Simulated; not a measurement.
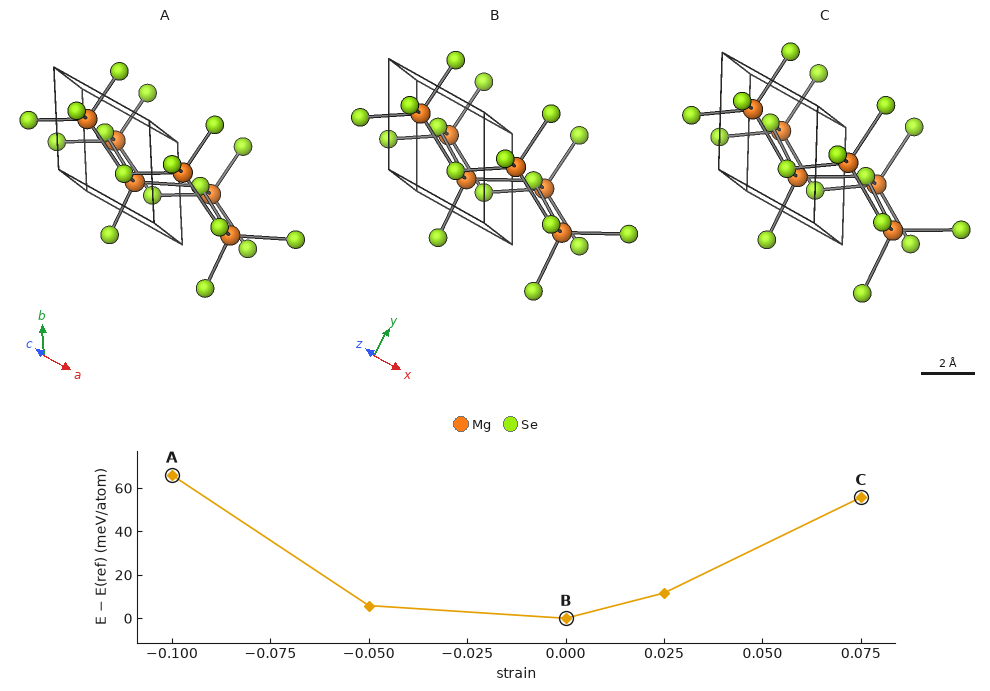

A scan of solid MgSe (P6_3mc): the cell is strained along y alone, with the atoms kept at their fractional coordinates. x, y and z are the Cartesian axes of the input. The lettered frames are marked on the plot. A ball-and-stick model of the cell of the calculation, repeated 2 × 1 × 1 with one cell outlined, seen along the c axis, with a slight tilt.

Theory: DFT LDA, scalar-relativistic, plane waves, PAW. (plane-wave cutoff 420 eV; k-point mesh 9 × 9 × 4; occupations gaussian; smearing width 0.05 eV; no spin polarisation). Energies (free energies at the smearing named) are counted from the cell as listed in its source, which wasn't relaxed.

Question: Read off the main features of the energy profile.

Answer: Of the computed points the lowest is at the strain 0.00, 0.0 meV/atom. The end points stand at 66.0 meV/atom (−0.10) and 55.7 meV/atom (0.075). The unrelaxed reference is under a pressure of −1.8 GPa, which tilts the curve. The distortion takes the space group from P6_3mc to Cmc2_1. At the strain −0.10 the cell of the drawing goes b 4.221 → 3.909 Å, γ 120.0° → 122.7°.

Run times: 5 of the runs behind this (LDA single point; inputs of 4 atoms) took 16 to 34 s of wall time each (median 32 s), on one thread (processor not recorded). The program was a development build.
